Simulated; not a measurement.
Structure data:

```xyz
6
Lattice="4.4770 0.0000 0.0000 0.0000 4.4770 0.0000 0.0000 0.0000 7.3500" Properties=species:S:1:pos:R:3 pbc="T T T"
Cs    0.0000    0.0000    0.0000
O     0.0000    0.0000    3.0789
O     2.2385    2.2385    0.5961
Cs    2.2385    2.2385    3.6750
O     2.2385    2.2385    6.7539
O     0.0000    0.0000    4.2711
```

### What crystal do these data define?

The stoichiometry is CsO2. The symmetry is that of I4/mmm (No. 139), on a body-centred tetragonal lattice. With Z = 2, the cell contains 2 Cs, 4 O. Around each Cs lie ten O at 3.08 to 3.22 Å. Around each O lie five Cs and one O in a distorted octahedral arrangement (3.08 to 3.22 Å to Cs, 1.19 Å to O). With all bonds counted the structure is a three-dimensional framework. Leaving out the bonds to Cs, what remains is separate O2 groups.

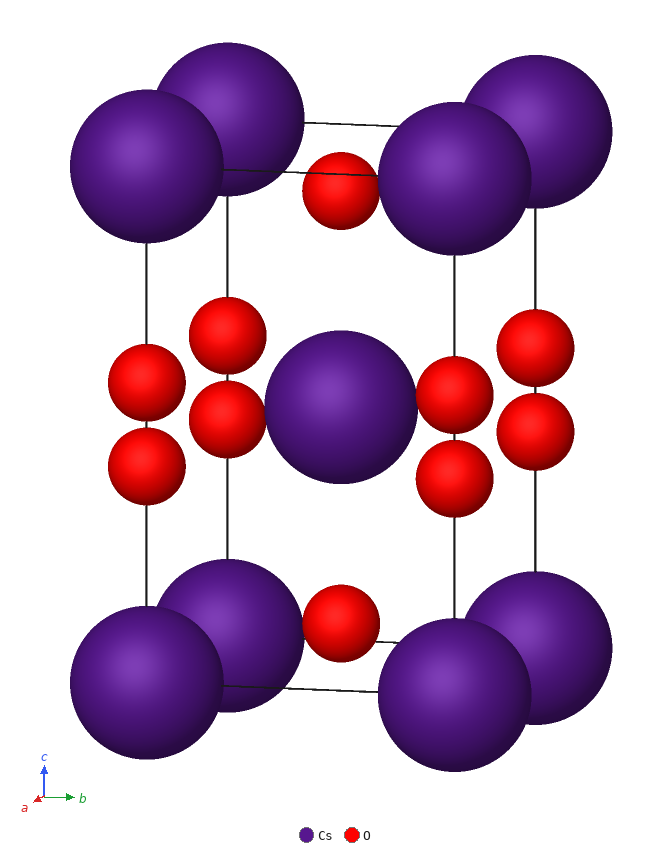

Crystal structure, spheres-only style, seen slightly off an axis. The wireframe shows the conventional unit cell. Colours: caesium purple, oxygen red.

It goes back to a structure as deposited in the Crystallography Open Database. Earlier steps of the study may have refined or changed the cell and positions. It was set up as input for a calculation with the program.

The run behind this (3 atoms in its input) lasted 2.9 s of wall time on one thread (processor not recorded). The program was a development build.
